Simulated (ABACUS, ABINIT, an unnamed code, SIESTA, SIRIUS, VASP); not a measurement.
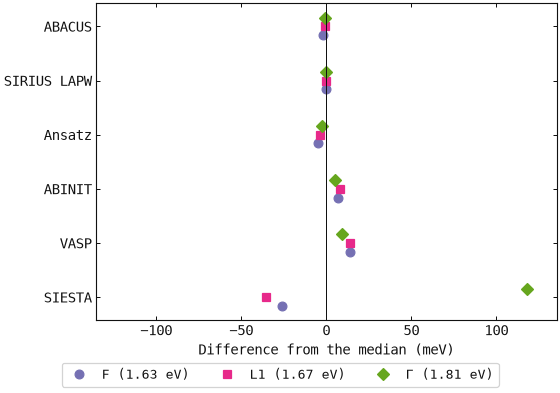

Lowest conduction level at each named k point, counted from the valence-band top at Z, for MoS$_{2}$, space group P1, 3 atoms in the cell, atoms moved at random, drawn with an rms of 0.05 Å; a = 6.41 Å, b = 6.41 Å, c = 6.41 Å, α = 28.52°, β = 28.52°, γ = 28.52°. Six programs ran PBE (no spin polarisation, no spin-orbit coupling) on the same cell and 10×10×10 k mesh. The plot shows each result less the median of the plane-wave and all-electron runs, which the legend gives. In reduced coordinates of the cell that was run, F is (0.5, 0.5, 0), L1 is (0, 0, −0.5) and Z is (0.5, 0.5, 0.5). The smallest gap over all k points computed is less than these values: 0.89 eV in the unnamed code, from the valence top at Z to the conduction bottom at a point off the named ones.

Question: What spread should one expect between these programs?

Answer: The plane-wave and all-electron programs (unnamed code, SIRIUS LAPW, ABACUS, VASP and ABINIT) agree within 19 meV at these points. SIESTA departs by up to +118 meV (at Γ).

| program | kind | valence electrons | F (eV) | L1 (eV) | Γ (eV) |
| --- | --- | --- | --- | --- | --- |
| SIESTA | local basis | 26 | 1.606 | 1.639 | 1.923 |
| VASP | plane waves | 26 | 1.646 | 1.688 | 1.814 |
| ABINIT | plane waves | 26 | 1.639 | 1.682 | 1.810 |
| unnamed code | plane waves | 26 | 1.627 | 1.670 | 1.802 |
| SIRIUS LAPW | all-electron | – | 1.632 | 1.674 | 1.805 |
| ABACUS | plane waves | 26 | 1.630 | 1.673 | 1.804 |

Settings. PseudoDojo 0.4 standard (PBE files), Fermi-Dirac smearing of 0.05 eV (SIESTA 5.4.2). VASP PAW PBE potentials, release 64 (Mo_sv, S), 520 eV cutoff, Fermi-Dirac smearing of 0.05 eV (VASP). JTH PAW PBE v2.0, 544 eV cutoff, Fermi-Dirac smearing of 0.05 eV (ABINIT 10.8.3 (patched build)). Unnamed-code PAW, 420 eV cutoff, Fermi-Dirac smearing of 0.05 eV (unnamed code). all-electron FP-LAPW, Fermi-Dirac smearing of 0.05 eV (SIRIUS 7.12.0). PseudoDojo NC SR 0.4.1 PBE standard, 1102 eV cutoff, Fermi-Dirac smearing of 0.05 eV (ABACUS).

Spin-orbit coupling is left out, which matters for Mo. LDA, GGA and most meta-GGA functionals understate gaps. SIESTA: the basis of atomic orbitals isn't converged, which shifts gaps and empty levels.

Run times:

- unnamed code: 30 s of wall time on 1 thread of an Intel Xeon at 2.3 GHz, started by `dft run input.yaml --threads 1 --pin off --max-ram 3584MiB --backend cpu --events-out ev --progress --plain --runs-dir out`.
- SIRIUS: on 1 thread of an Arm Neoverse V2, started by `OMP_NUM_THREADS=1 sirius.scf --input=sirius_start.json --output=start.json; OMP_NUM_THREADS=1 sirius.scf --input=sirius.json --output=output.json --task=1`.
- ABACUS: on 4 cores (one MPI rank each) of an Intel Xeon 6975P-C (Granite Rapids), started by `OMP_NUM_THREADS=1 mpirun -np 4 abacus > log`.
- VASP: on 1 core of an Intel Xeon Platinum 8559C (Emerald Rapids), started by `mpirun -np 1 vasp_std > vasp.out`.
- ABINIT: on 1 thread of an Arm Neoverse V1, started by `abinit run.abi > log 2>&1`.
- SIESTA: on 1 thread of an Arm Neoverse V1, started by `siesta MoS2.fdf > MoS2.out 2>&1`.

Timed once on a shared host, so it is rough. A run may also have computed things that aren't shown. The unnamed code was a development build.
